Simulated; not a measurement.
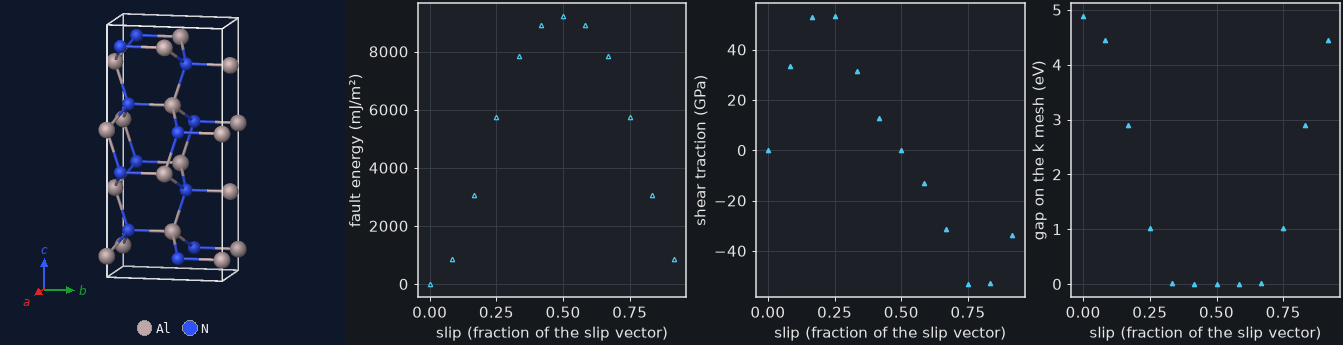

Method: rigid slide of a crystal across a plane by tilting cell vector c, one fault a cell, unrelaxed, by plane-wave density functional theory with PAW datasets, free energies less that of the undisturbed cell; scalar-relativistic. Level: r2SCAN, no spin polarisation.

| setting | value |
| --- | --- |
| wave cutoff | 500 eV |
| k mesh | 7×5×2 |
| occupations | Gaussian |
| smearing width | 0.05 eV |
| k shift | (0, 0, 0) (mesh steps) |
| start | relaxed |
| height of the cut | 0 (fraction of cell vector c) |
| slip vector | (1, -1) (multiples of cell vectors a and b) |

Structure:
```xyz
16
Lattice="1.5533 -2.6905 0.0000 0.0000 0.0000 -4.9784 9.3200 5.3809 0.0000" Properties=species:S:1:pos:R:3 pbc="T T T"
Al    8.5433    3.1389   -4.9700
Al    0.7767    0.4484   -4.9700
Al    3.8833    0.4484   -4.9700
Al    5.4367    3.1389   -4.9700
Al    8.5433    4.9325   -2.4808
Al    2.3300   -0.4484   -2.4808
Al    3.8833    2.2420   -2.4808
Al    6.9900    2.2420   -2.4808
N     8.5433    3.1389   -3.0701
N     0.7767    0.4484   -3.0701
N     3.8833    0.4484   -3.0701
N     5.4367    3.1389   -3.0701
N     8.5433    4.9325   -0.5809
N     2.3300   -0.4484   -0.5809
N     3.8833    2.2420   -0.5809
N     6.9900    2.2420   -0.5809
```

Caption: Fault energy, shear traction and gap on the k mesh against slip for AlN, space group P6_3mc (No. 186). The cell is drawn beside the plot.

The points at slip 0.5833, 0.6667, 0.75, 0.8333 and 0.9167 follow from computed ones by symmetry.

The highest fault energy among the points, a lower bound to the barrier to rigid slip along this vector, is 9210 mJ/m² at slip 0.5; no local minimum, hence no metastable fault, shows among the points. The shear traction goes from 0 GPa at slip 0.0000 to −34 GPa at 0.9167, not monotonically, with a high of 53 GPa at 0.2500 and a low of −53 GPa at 0.7500. The gap on the k mesh is zero at slip 0.4167, 0.5000 and 0.5833 and open elsewhere, at most 4.880 eV at 0.0000. The spacing at cut is 1.79 Å.

Note: gap closes along the scan on a mesh chosen for the insulator; odd k mesh can miss points on the zone edge.

Time and hardware: 7 of the runs behind this (r2SCAN single point; inputs of 16 atoms) took 18 to 46 s of wall time each (median 33 s), on 2 threads of Arm Neoverse V1. Launch command: `dft run input.yaml --threads 2 --pin off --max-ram 5120MiB --backend cpu --events-out ev --progress --plain --runs-dir out`. The hosts were shared, and the program was a development build.
